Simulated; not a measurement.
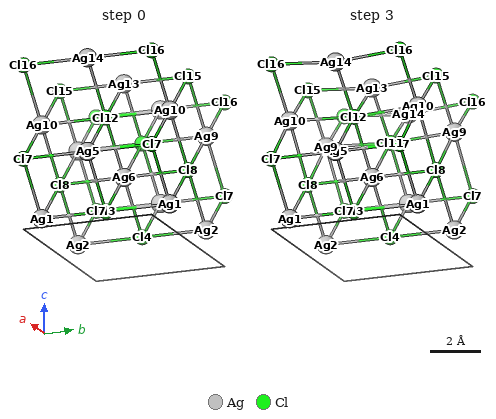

The structure of a slab of composition AgCl (cut from the Fm-3m phase) before (left) and after (right) a constrained relaxation, at one scale.

A ball-and-stick model of the cell of the calculation, outlined in the plane, without the vacuum (origin shifted), seen from a free direction.

Case: clean slab, lower planes held. The slab is the (1 1 0) face of AgCl. 8 atoms are held fixed.

Computed with DFT PBE, scalar-relativistic, plane waves, PAW.

Input file:
```yaml
crystal:
  lattice:
    - [7.9366307866, 0.0, 0.0]
    - [0.0, 5.612045449, 0.0]
    - [0.0, 0.0, 21.95247309]
  atoms:
    - { symbol: Ag, position: [0.25, 0.0, 0.3644236331] }
    - { symbol: Ag, position: [0.75, 0.0, 0.3644236331] }
    - { symbol: Cl, position: [0.25, 0.5, 0.3644236331] }
    - { symbol: Cl, position: [0.75, 0.5, 0.3644236331] }
    - { symbol: Ag, position: [0.5, 0.5, 0.4548078777] }
    - { symbol: Ag, position: [0.0, 0.5, 0.4548078777] }
    - { symbol: Cl, position: [0.5, 0.0, 0.4548078777] }
    - { symbol: Cl, position: [0.0, 0.0, 0.4548078777] }
    - { symbol: Ag, position: [0.75, 0.0, 0.5451921223] }
    - { symbol: Ag, position: [0.25, 0.0, 0.5451921223] }
    - { symbol: Cl, position: [0.75, 0.5, 0.5451921223] }
    - { symbol: Cl, position: [0.25, 0.5, 0.5451921223] }
    - { symbol: Ag, position: [0.0, 0.5, 0.6355763669] }
    - { symbol: Ag, position: [0.5, 0.5, 0.6355763669] }
    - { symbol: Cl, position: [0.0, 0.0, 0.6355763669] }
    - { symbol: Cl, position: [0.5, 0.0, 0.6355763669] }
basis:
  ecutwfc: 420
kpoints:
  mp_grid: { grid: [2, 3, 1] }
hamiltonian:
  xc: pbe
scf:
  occupations: { method: gaussian, width: 0.05 }
output:
  forces: true
  eigenvalues: true
  write_density: true
  write_potential: true
  elf: true
  volumetric_format: npy
relax:
  adjacent_minimum: "off"
  f_tol: 0.03
  max_steps: 70
  constraints: [{ sites: [0, 1, 2, 3, 4, 5, 6, 7] }]
efield:
  axis: 3
  dipole_correction: true
  ramp_width: 0.04
```

Launched with:
```bash
dft run input.yaml --threads 4 --pin off --max-ram 10240MiB --backend cpu --events-out ev --progress --plain --runs-dir out
```

**Summarise the run.**

The energy falls by 0.113 eV per cell of the calculation in 3 geometry steps. The largest force component left free by the constraints goes from 0.35 to 0.0075 eV/Å. The largest moves, 0.18 Å, are those of Ag13 and Ag14. Ag13 goes along the normal (−c). Largest moves by element: Ag 0.18 Å, Cl 0.04 Å. The lattice vectors keep their values. Near-neighbour distances that change, for instance: Cl11–Ag13 2.806 → 2.661 Å, Cl7–Ag10 2.806 → 2.930 Å, Ag10–Cl15 2.806 → 2.712 Å, Ag5–Cl11 2.806 → 2.829 Å. Among the angles between lasting bonds that change: Cl16–Ag14–Cl16 180.0° → 171.3°, Ag14–Cl16–Ag14 180.0° → 171.3°, Ag13–Cl12–Ag14 90.0° → 96.4°. The run took 73 s on 4 threads of Arm Neoverse V2, with other jobs on the host, peak memory 2 GiB.
